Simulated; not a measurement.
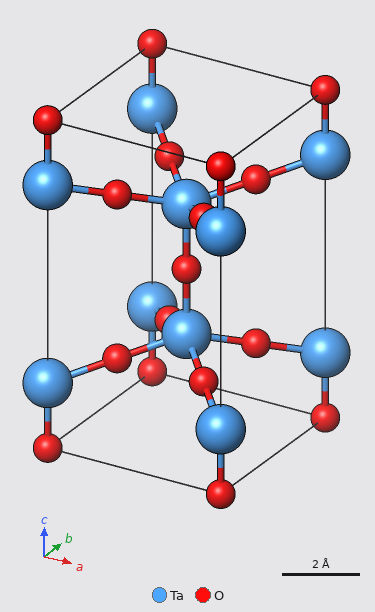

The starting point is a symmetric starting cell of Ta$_{2}$O$_{5}$. The picture is a ball-and-stick view of the conventional cell (2 times the calculation's cell), seen from a free direction. Lengths and directions refer to the drawn axes.

All numbers below come from DFT PBEsol, scalar-relativistic, plane waves, PAW. Settings: plane-wave cutoff 420 eV; k-point mesh 8 × 8 × 8; occupations gaussian; smearing width 0.02 eV; no spin polarisation.

Change: The cell is strained by −5.3 % along c and +0.7 % across it (volume −3.9 %) and the Ta atoms are displaced by 0.05 Å relative to the cell. No relaxation follows. The starting cell wasn't computed here and needn't be at equilibrium, so the pressure needn't be due to the change alone.

**What is the effect?**

The pressure is −0.3 GPa (not all of it need come from the change, since the unchanged cell can be under pressure at this level too). The principal stresses (compression positive) are 4.5 GPa along c and −2.7 GPa across it. The largest forces, 0.29 eV/Å, act on 2 Ta atoms of the calculation's cell. The forces point along the displacements, not back (cosine 1.00). Near-neighbour distances before and after: O–Ta 1.899 → 1.852 Å, O–Ta 1.940 → 1.934 Å. The space group stays I4/mmm (No. 139).

Drawn alike, the variant:

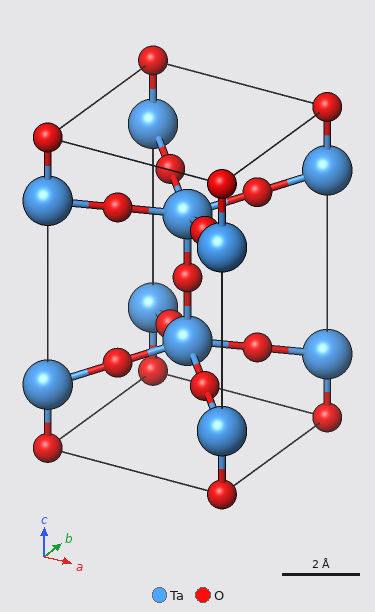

The PBEsol single point behind this (7 atoms in its input) took 15 s of wall time on one thread of Intel Xeon Platinum 8488C (Sapphire Rapids), with a peak memory of 0.52 GiB. The command was `dft run input.yaml --threads 1 --pin off --max-ram 2560MiB --backend cpu --events-out ev --progress --plain --runs-dir out`. The host was shared, and the program was a development build.
